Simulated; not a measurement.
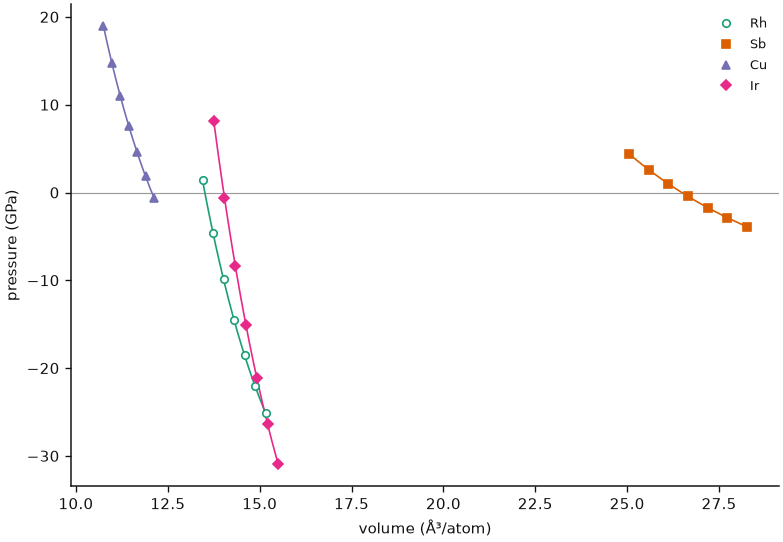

Calculation: plane-wave DFT, no spin polarisation; energies at scaled volumes of the given cell, shape and fractions fixed, counted from the fit's minimum, third-order Birch-Murnaghan fit. Level: HSE06.

- occupations: Fermi–Dirac
- smearing width: 0.05 eV
- potentials: built-in PAW
- wave cutoff: 420 eV
- density cutoff: 1680 eV

Caption: Pressure against volume, with one curve for each element, for Cu, Ir, Rh and Sb (all in space group P6_3/mmc (No. 194)).

Settings that differ: Rh: k mesh 6×6×4; Sb: k mesh 6×6×4; Cu: k mesh 8×8×4; Ir: k mesh 6×6×4.

The fitted equilibrium volumes, smallest first, are Cu 12.068, Rh 13.506, Ir 14.020, Sb 26.483 Å³/atom. The fitted bulk moduli, smallest first, are Sb 69.7, Cu 124.9, Rh 294.6, Ir 398.0 GPa. For Rh, the pressure falls from 1.39 GPa at volume 13.44 Å³/atom to −25.09 GPa at 15.16 Å³/atom, and changes sign near 13.51 Å³/atom. For Sb, the pressure falls from 4.39 GPa at volume 25.05 Å³/atom to −3.88 GPa at 28.25 Å³/atom, and changes sign near 26.49 Å³/atom. For Cu, the pressure falls from 18.93 GPa at volume 10.75 Å³/atom to −0.57 GPa at 12.12 Å³/atom, and changes sign near 12.07 Å³/atom.

Limits of the calculation: coarse k mesh (Rh, Cu, Ir); the atomic fractions, and in a volume scan the shape, are frozen while scaling, which makes layered, chain and framework solids too stiff.

Time and hardware: 4 timed runs behind this (HSE06 equation of state; inputs of 2 atoms) took 70 s to 3.2 min of wall time each, on 2 threads of AMD EPYC 7R13 (Zen 3). The hosts were shared, so the times are rough. The program was a development build.
